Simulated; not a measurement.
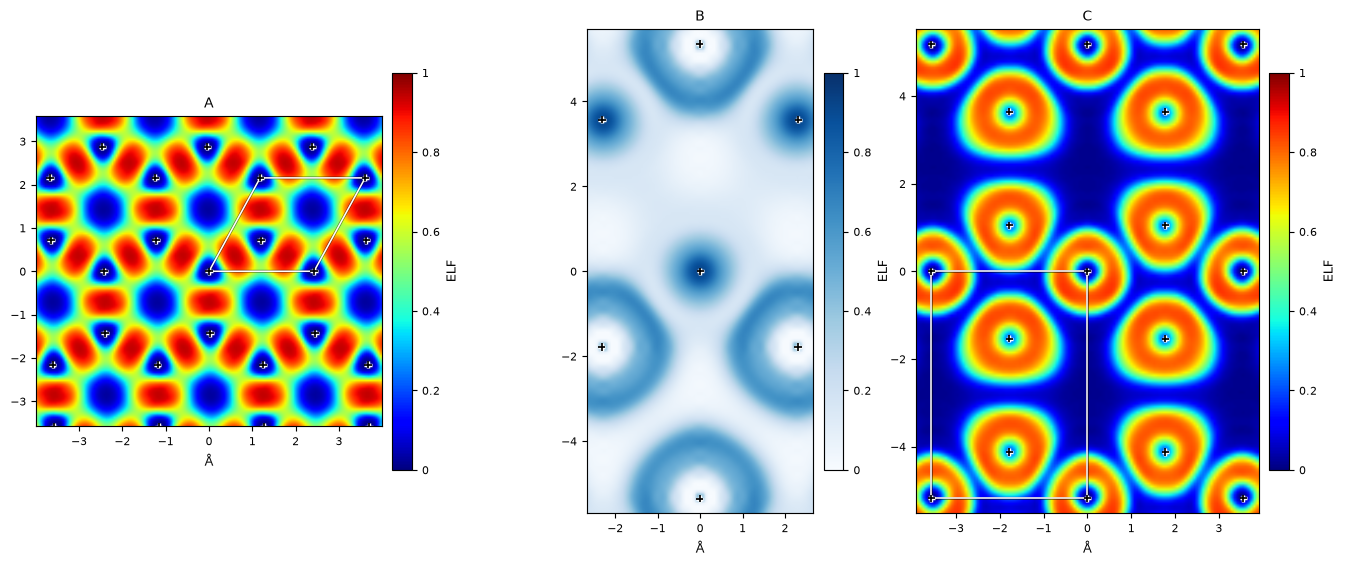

The ELF of 3 systems, each on a plane through atoms (crosses mark nuclei in the plane).

These are results of DFT, PBE, PAW with the program's default frozen-core files, scalar-relativistic, not measurements.

System 1: CdTe, the (010) plane of the conventional cell. Space group P3₁21; a structure from a database of computed crystals, not necessarily the ambient phase; changed on purpose from its base cell (zz strain of +2 %, PAW files).

```cif
data_structure
_symmetry_space_group_name_H-M 'P 1'
_symmetry_Int_Tables_number 1
_cell_length_a 4.6247
_cell_length_b 4.6247
_cell_length_c 10.7100
_cell_angle_alpha 90.000
_cell_angle_beta 90.000
_cell_angle_gamma 120.000
_cell_volume 198.37
loop_
_atom_site_label
_atom_site_type_symbol
_atom_site_fract_x
_atom_site_fract_y
_atom_site_fract_z
_atom_site_occupancy
Cd1 Cd 0.00000 0.49363 0.66667 1
Cd2 Cd 0.50637 0.50637 0.00000 1
Cd3 Cd 0.49363 0.00000 0.33333 1
Te1 Te 0.00000 0.49712 0.16667 1
Te2 Te 0.50288 0.50288 0.50000 1
Te3 Te 0.49712 0.00000 0.83333 1
```

System 2: C, the (001) plane of the conventional cell. Space group P-1; changed on purpose from its base cell (equal xy, yz and zx shear strains of +3 %, PAW files); not relaxed (largest force 0.4 eV/Å); computed pressure about 5 GPa in this cell.

System 3: ZrO2, the (010) plane of the conventional cell. Space group P4₂/nmc; changed on purpose from its base cell (equal xx and yy strain of -1 %, PAW files); computed pressure about 11 GPa in this cell.

```
Zr O
1.0
     3.56014    0.00000    0.00000
     0.00000    3.56014    0.00000
     0.00000    0.00000    5.17700
Zr O
2 4
Direct
  0.00000 0.00000 0.00000
  0.50000 0.50000 0.50000
  0.00000 0.50000 0.20300
  0.00000 0.50000 0.70300
  0.50000 0.00000 0.29700
  0.50000 0.00000 0.79700
```

**Which map belongs to which system?**

Panel A is system 2, C: the plane holds C. C–C (1.42 Å): the ELF peaks at about 0.95 between the atoms, as expected for localised, covalent bonding. Panel B is system 1, CdTe: the plane holds Cd and Te. Cd–Te (2.93 Å): the ELF peaks at about 0.65 in the valence shell of Te, 1.2 Å from its nucleus, and drops to about 0.15 between the two atoms. Panel C is system 3, ZrO2: the plane holds Zr and O. Zr–O (2.07 Å): the ELF peaks at about 0.85 in the valence shell of O, 0.6 Å from its nucleus, and drops to about 0.25 between the two atoms: no localised pair shows between them.

Cost: 3 timed runs behind this (inputs of 2 to 6 atoms) took 3.1 to 40 s of wall time each, on 1 to 2 threads of Arm Neoverse V1 or Arm Neoverse V2. Launch command of the longest: `dft run input.yaml --threads 2 --pin off --max-ram 6144MiB --backend cpu --events-out ev --progress --plain --runs-dir out`. The hosts were shared, so the times are rough. The program was a development build.
